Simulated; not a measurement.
```yaml
crystal:
  lattice:
    - [4.20646, 0.00000, 0.00000]
    - [0.00000, 4.20646, 0.00000]
    - [0.00000, 0.00000, 17.98199]
  atoms:
    - { symbol: In, position: [0.00000, 0.00000, 0.33722] }
    - { symbol: In, position: [0.50000, 0.50000, 0.83722] }
    - { symbol: In, position: [0.50000, 0.50000, 0.16278] }
    - { symbol: In, position: [0.00000, 0.00000, 0.66278] }
    - { symbol: Ga, position: [0.00000, 0.00000, 0.00000] }
    - { symbol: Ga, position: [0.50000, 0.50000, 0.50000] }
    - { symbol: As, position: [0.50000, 0.00000, 0.25000] }
    - { symbol: As, position: [0.00000, 0.50000, 0.75000] }
    - { symbol: As, position: [0.00000, 0.50000, 0.07492] }
    - { symbol: As, position: [0.50000, 0.00000, 0.57492] }
    - { symbol: As, position: [0.00000, 0.50000, 0.42508] }
    - { symbol: As, position: [0.50000, 0.00000, 0.92508] }
```

Space group I-4m2; a cell that goes back to a database of computed crystals (as listed there, or changed since), not necessarily the ambient phase.

Computed with an electronic-structure code, DFT r2SCAN, scalar-relativistic, plane waves, PAW.

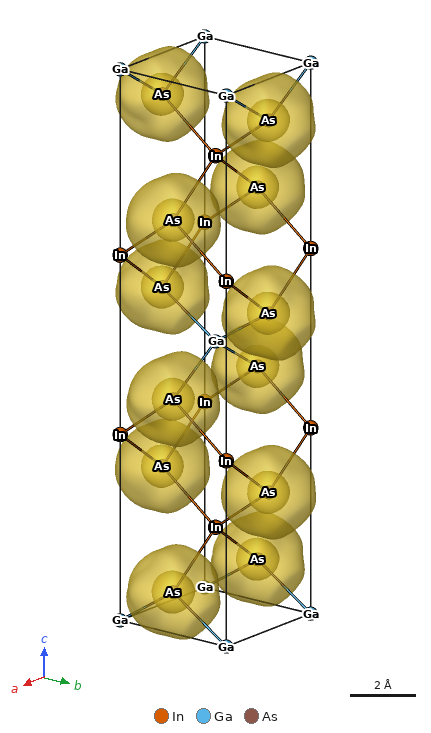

In$_{2}$GaAs$_{3}$. Isosurface of the electron localisation function at 0.55 (yellow), seen at an oblique angle. Only the valence region is drawn (cores and ρ < 0.01 e/Å³ removed). Sticks mark near contacts.

Core electrons are frozen (PAW), and the valence fields are smoothed inside the atomic spheres.

**Where are the electrons localised?**

The surface consists of six regions on As in which the atom's valence shell and bonds are merged, counted in one cell of 12 atoms. Regions shared between cells count once. Profiles from the grid: Ga–As (2.50 Å): the ELF peaks at about 0.80 between the atoms (localised, covalent bonding). In–As (2.62 Å): the ELF peaks at about 0.75 between the atoms: localised, covalent bonding.
